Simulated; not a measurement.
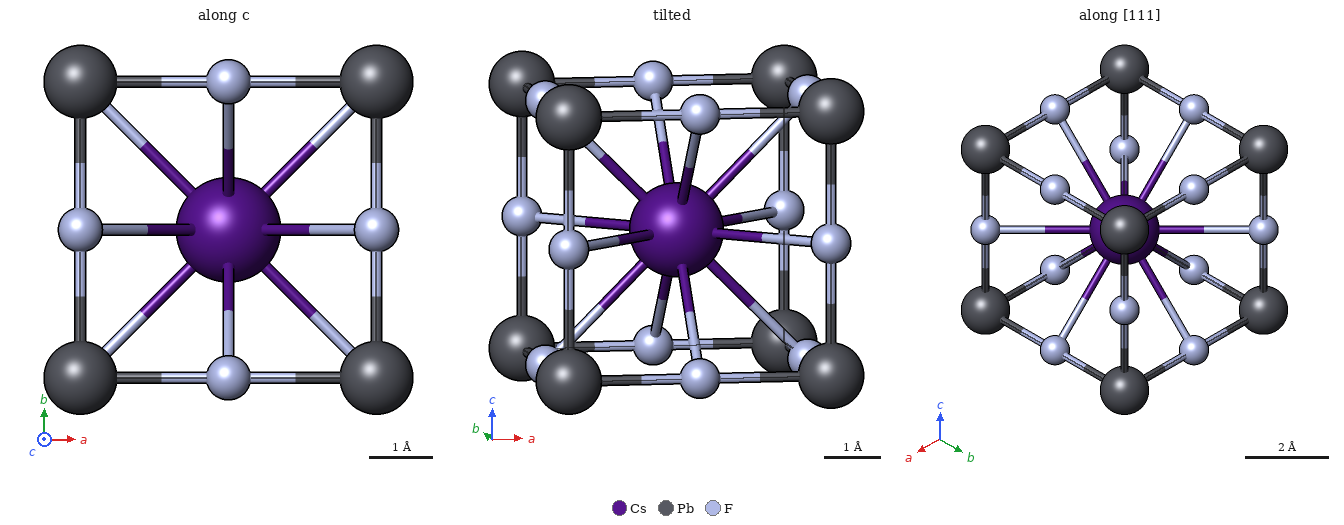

Shown here is a ball-and-stick view of the crystal, taken along the c axis, slightly off an axis and along [111]. The edges of the conventional unit cell are marked.

Cell constants: a = 4.775 Å, b = 4.775 Å, c = 4.775 Å, α = 90.00°, β = 90.00°, γ = 90.00°.

> What is the chemical formula?

CsPbF$_{3}$. The cell holds 1 Cs, 1 Pb, 3 F, counting shared atoms by their share.

> Identify the space group.

Pm-3m (No. 221), with Cs on 1b, Pb on 1a and F on 3d.

> Structure type?

Cubic perovskite.

> Describe the coordination of Cs.

Twelve F in a cuboctahedral arrangement at about 3.4 Å.

> Is the bonded network molecular, chain-like, layered or three-dimensional?

The bonds build a three-dimensional framework.

The structure comes from a structure as deposited in the Crystallography Open Database. Earlier steps of the study may have refined or changed the cell and positions. It went into a calculation with the program.

A run of the PBEsol single point behind this (5 atoms in its input) took 1.3 s of wall time on 4 threads of Intel Xeon at 2.7 GHz, with a peak memory of 0.43 GiB. The host was shared, and the program was a development build.
